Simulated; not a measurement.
```
Mn Se
1.0
     3.26653   -3.26653    0.00000
     3.26653    3.26653    0.00000
     0.00000    0.00000    4.61887
Mn Se
2 2
Direct
  0.00000 0.00000 0.00000
  0.50000 0.50000 0.50000
  0.50000 0.00000 0.25000
  0.00000 0.50000 0.75000
```

Space group I-4m2; spin-polarised.

Theory: DFT r2SCAN, scalar-relativistic, plane waves, PAW.

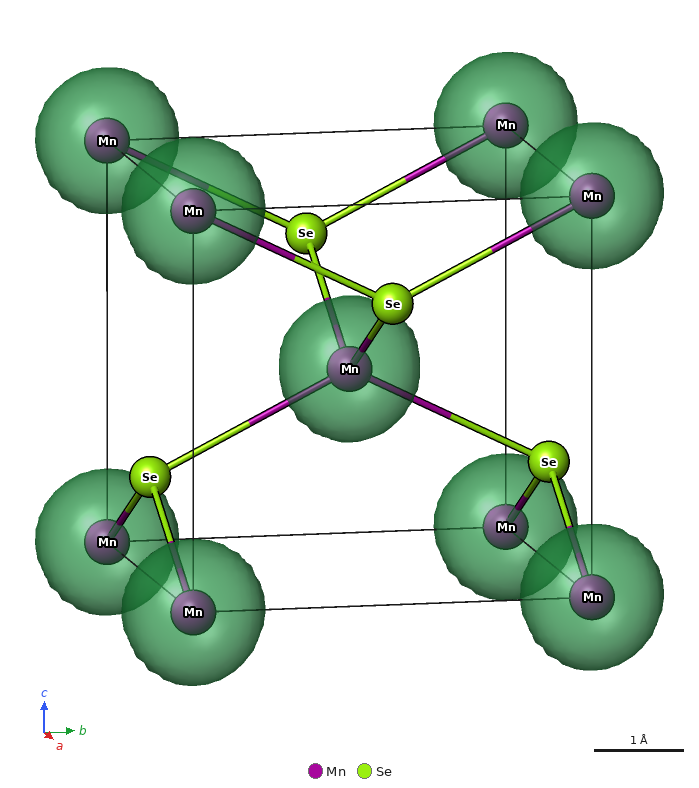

MnSe. Isosurfaces of the magnetisation density (up minus down) at +0.4 (green) and −0.4 e/Å³ (red), seen slightly off an axis. Sticks mark near contacts.

Core electrons are frozen (PAW), and the valence fields are smoothed inside the atomic spheres.

### Which atoms carry the moments, and with what signs?

The spin density sits on Mn: +4.4 μB (×2) in one cell of 4 atoms, with smaller moments on other sites: Se (up to +0.08 μB): parallel moments, as they must be, since the calculation's own cell holds one magnetic site. The cell of the calculation (2 atoms) carries 5.0 μB of net spin moment. Only one sign reaches the isovalue.

Time and hardware: the r2SCAN single point behind this (2 atoms in its input) needed 2 min on one thread of Arm Neoverse V1, with a peak memory of 0.8 GiB. The host was shared with other jobs. The program was a development build.
